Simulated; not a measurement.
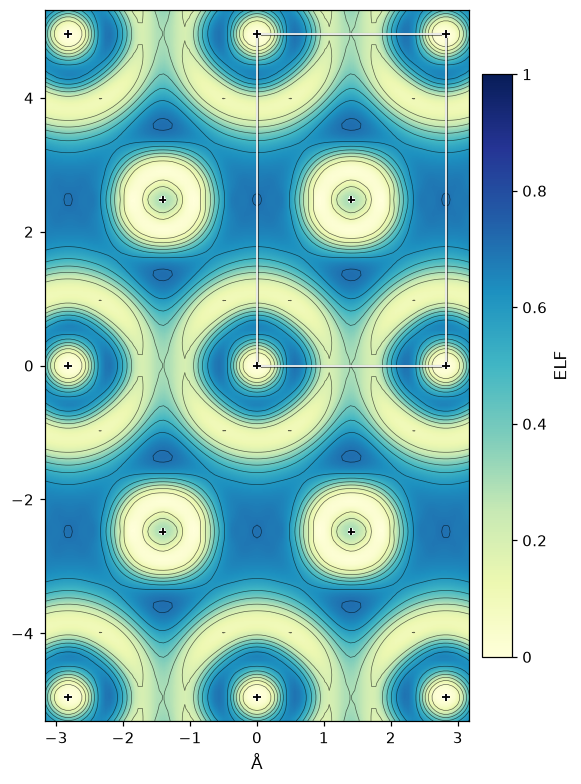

The electron localisation function on a plane through atoms (crosses mark nuclei in the plane).

These are results of DFT PBE, scalar-relativistic, plane waves, PAW, not measurements.

Candidates:
A. W (slab), a = 2.85 Å, b = 2.85 Å, c = 25.09 Å, α = 90.00°, β = 90.00°, γ = 90.00°. 
B. TiAl, a = 2.82 Å, b = 2.82 Å, c = 4.08 Å, α = 90.00°, β = 90.00°, γ = 90.00°. Space group P4/mmm; computed without spin polarisation.
C. AlCu, a = 10.49 Å, b = 7.69 Å, c = 7.39 Å, α = 89.83°, β = 133.16°, γ = 90.07°. Space group P1; a generated structure, not necessarily the stable one; computed without spin polarisation.

**Which system is this?**

Candidate B: TiAl on the (011̄) plane of the conventional cell, which holds Ti and Al. Ti–Ti (2.82 Å): the ELF is about 0.30 at the midpoint. Al–Al (2.82 Å): the ELF peaks at about 0.70 between the atoms.

Timing: 3 timed runs behind this (inputs of 2 to 16 atoms) took 11 s to 3.9 min of wall time each, on 1 to 4 threads of various AMD EPYC, Arm Neoverse and Intel Xeon processors. The hosts were shared with other jobs. The program was a development build.
